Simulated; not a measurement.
Geometry relaxation of Al9In10N20 (part 4 of 4)

Continued. System: Al9In10N20 (defect cell, 39 atoms in the cell). Method: DFT PBE, scalar-relativistic, plane waves, PAW, spin-polarised; cutoff 420 eV, 2×2×2 k-mesh, Gaussian smearing of 0.01 eV, collinear spins. The structure derives from a Materials Project entry. It belongs to a series of runs on one base structure; here: Al vacancy (site a), charge +0, atoms relaxed at the host's cell.

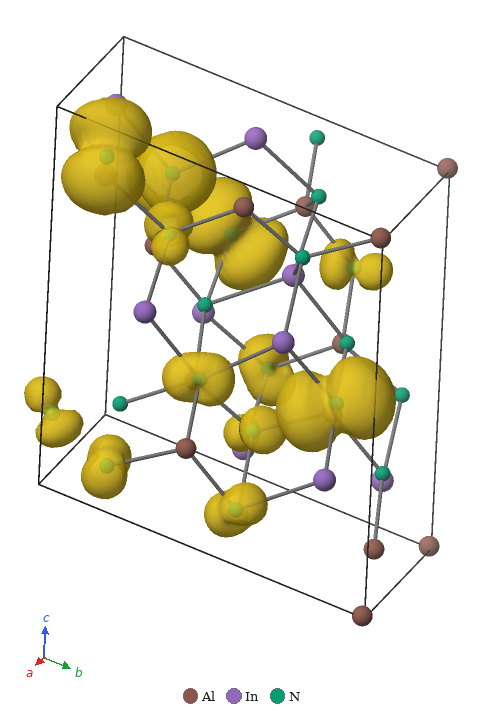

**Figure 1.** Isosurfaces of the magnetisation density (up minus down) at +0.015 (yellow) and −0.015 e/Å³ (cyan), seen slightly off an axis. Sticks mark near contacts. The outline is the calculation cell. The cell of the calculation (39 atoms) carries 3.0 μB net. Only one sign reaches the isovalue. The plotted fields are those of the smooth pseudo-waves, so they aren't physical inside the PAW spheres.

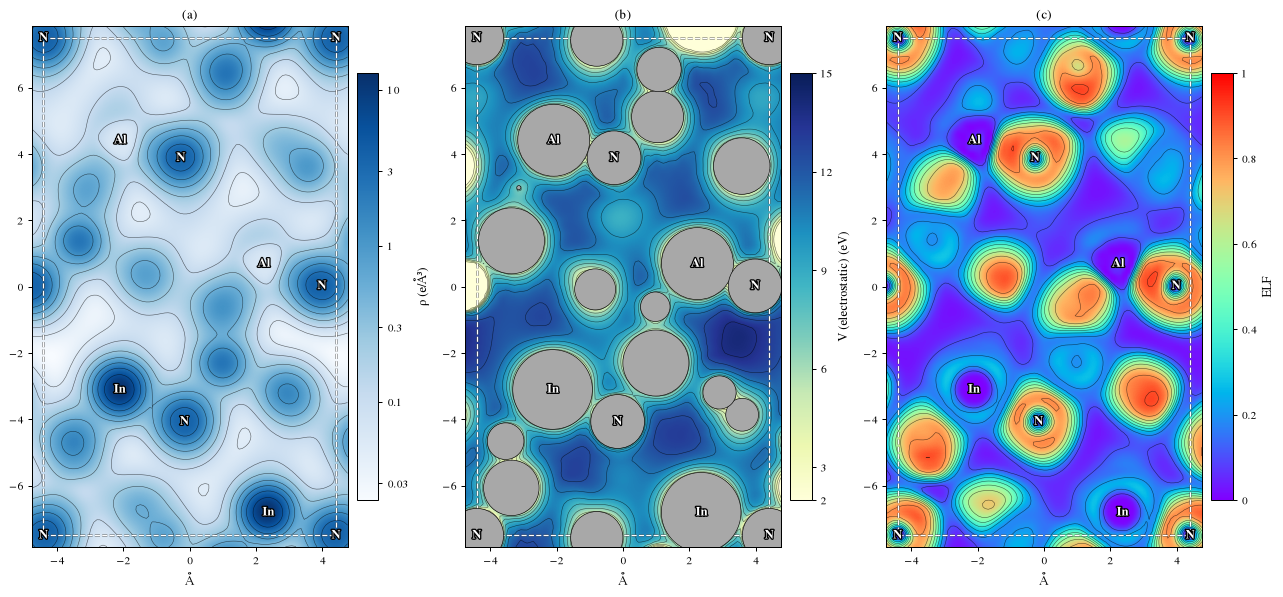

**Figure 2.** (a) valence charge density (pseudo); (b) electrostatic potential (local pseudopotential plus Hartree) felt by an electron; (c) ELF on the (110) plane of the calculation cell. Grey discs, where drawn, cover atomic cores. The section cuts through Al, In and N sites. Al–N (1.91 Å): ρ is about 0.66 e/Å³ halfway; the ELF peaks at about 0.90 between the atoms (a shared but strongly polarised pair). In–N (2.19 Å): the density is about 0.54 e/Å³ at the midpoint; the ELF is about 0.25 at the midpoint. Away from the nuclei the density in this plane falls to 0.02 e/Å³ at its lowest. Outside the cores the potential energy rises away from the atoms and is highest about 1.6 Å from the nearest atoms; outside the discs it spans about 11 eV, and its zero is arbitrary.

Cost: the PBE relaxation behind this (39 atoms in its input) took 2.5 min (wall time) on 4 threads of Intel Xeon Platinum 8259CL (Skylake/Cascade Lake), with a peak memory of 2.1 GiB. Launch command: `dft run input.yaml --threads 4 --pin off --max-ram 10240MiB --backend cpu --events-out ev --progress --plain --runs-dir out`. The machine was shared, and the program was a development build.
